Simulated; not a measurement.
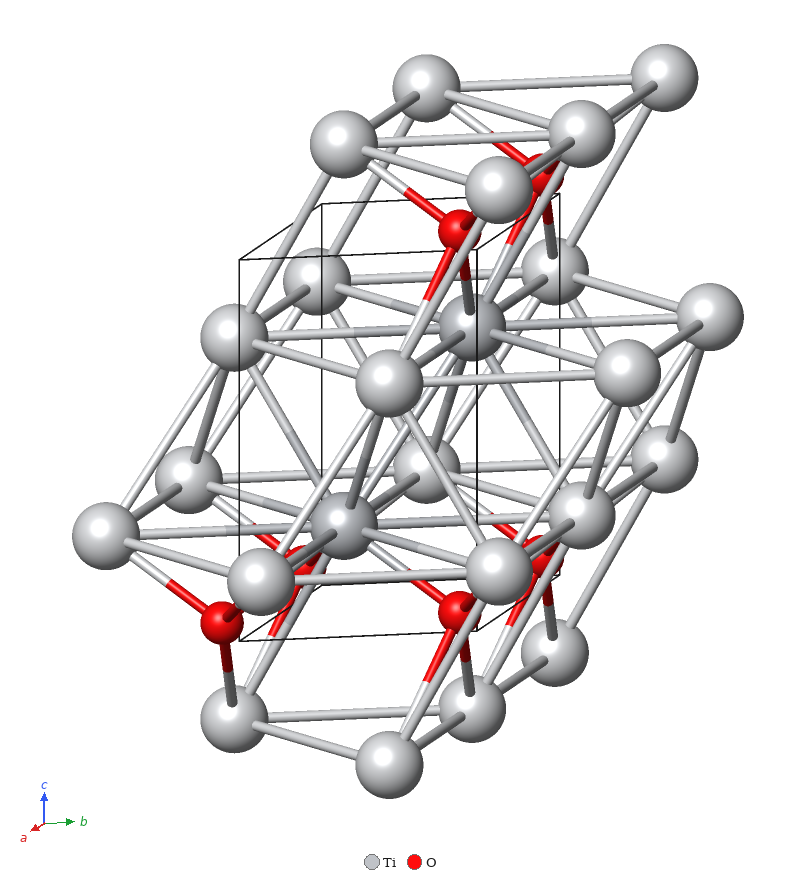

Structure drawing (ball-and-stick), viewed slightly off an axis. The lines enclose the simulation cell; boundary atoms appear with their images. Bonded atoms from the next cells complete the picture, in fainter colours.

Input deck:
```yaml
crystal:
  lattice:
    - [2.9514347818, 0.0, 0.0]
    - [-1.4757173909, 2.5560174986, 0.0]
    - [0.0, 0.0, 4.8140044024]
  atoms:
    - { symbol: Ti, position: [0.6474494159, 0.3175855371, 0.2424252174] }
    - { symbol: Ti, position: [0.3476854528, 0.7527261973, 0.7067559832] }
    - { symbol: O, position: [0.0048651314, -0.0703117344, 0.0508187994] }
basis:
  ecutwfc: 500
kpoints:
  mp_grid: { grid: [12, 12, 8] }
hamiltonian:
  xc: r2scan
scf:
  occupations: { method: gaussian, width: 0.15 }
output:
  forces: true
  stress: true
  eigenvalues: true
```
Run as:
```sh
dft run input.yaml --threads 2 --pin off --max-ram 5120MiB --backend cpu --events-out ev --progress --plain --runs-dir out
```

Setup: unnamed code, DFT r2SCAN, scalar-relativistic, plane waves, PAW; a 500 eV plane-wave basis, the zone sampled with 12×12×8 points, Gaussian smearing of 0.15 eV, no spin polarisation.

### What is the electronic character?

No gap: in this calculation bands cross the Fermi level.

### Under what pressure is the structure?

The computed pressure is 17.0 GPa (compressed: it would expand). The stress isn't hydrostatic: its largest component is 28.1 GPa in size.

It goes back to a structure as deposited in the Crystallography Open Database. The cell was then strained or its atoms displaced on purpose. The program was used for an electronic-structure calculation on it.

At this level of theory the run's own cell isn't at rest (compressed, at 17 GPa and forces up to 5.1 eV/Å), so its distances can differ from those at equilibrium, the more so the softer the solid.

The r2SCAN single point behind this (3 atoms in its input) took 19 s (wall time) on 2 threads of Intel Xeon 6975P-C (Granite Rapids), with a peak memory of 0.91 GiB. The host was shared, so the time is rough. The program was a development build.
